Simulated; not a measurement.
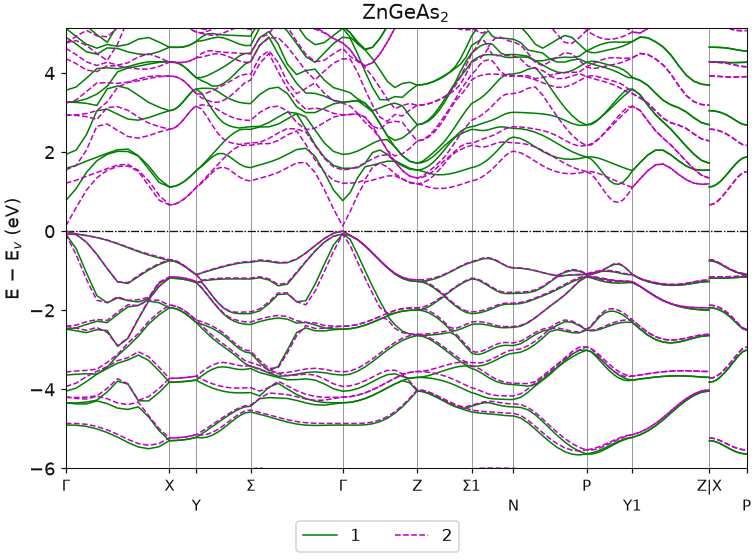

Band structures of chalcopyrite-type ZnGeAs2, space group I-42d (No. 122), 8 atoms in the primitive cell (a = 5.670 Å, c = 11.150 Å (tetragonal axes)), by two methods on the same cell. Each is counted from its own valence-band top.

Which curve is which? The methods: r2SCAN, LDA.

1 is r2SCAN; 2 is LDA. r2SCAN gives a gap of 0.77 eV along the path and LDA gives a gap of 0.13 eV along the path.

Settings. r2SCAN: built-in PAW, no spin polarisation, no spin-orbit coupling, 7×7×7 k mesh, 500 eV cutoff, Fermi-Dirac smearing of 0.05 eV. LDA: built-in PAW, no spin polarisation, no spin-orbit coupling, 7×7×7 k mesh, 420 eV cutoff, Fermi-Dirac smearing of 0.05 eV.

In reduced coordinates of the cell that was run, X is (0.5, −0.5, 0), Y is (0.5, −0.5, 0.129), Σ is (0.315, −0.315, 0.315), Z is (0.5, 0.5, −0.5), Σ1 is (0.685, 0.315, −0.315), N is (0.5, 0, 0), P is (0.75, −0.25, −0.25) and Y1 is (0.871, 0.129, −0.5). Bands are joined in order of energy. Spin-orbit coupling is left out, which matters for As and Ge. The PAW data sets were made with another functional. LDA, GGA and most meta-GGA functionals understate gaps.

Wall time of the runs with 8 atoms in the input: LDA band structure, 15 s on 4 threads of AMD EPYC 9R45 (Zen 5); r2SCAN band structure, 91 s on 4 threads of Arm Neoverse V1. This isn't a like-for-like benchmark. The hosts were shared with other jobs. The program was a development build.
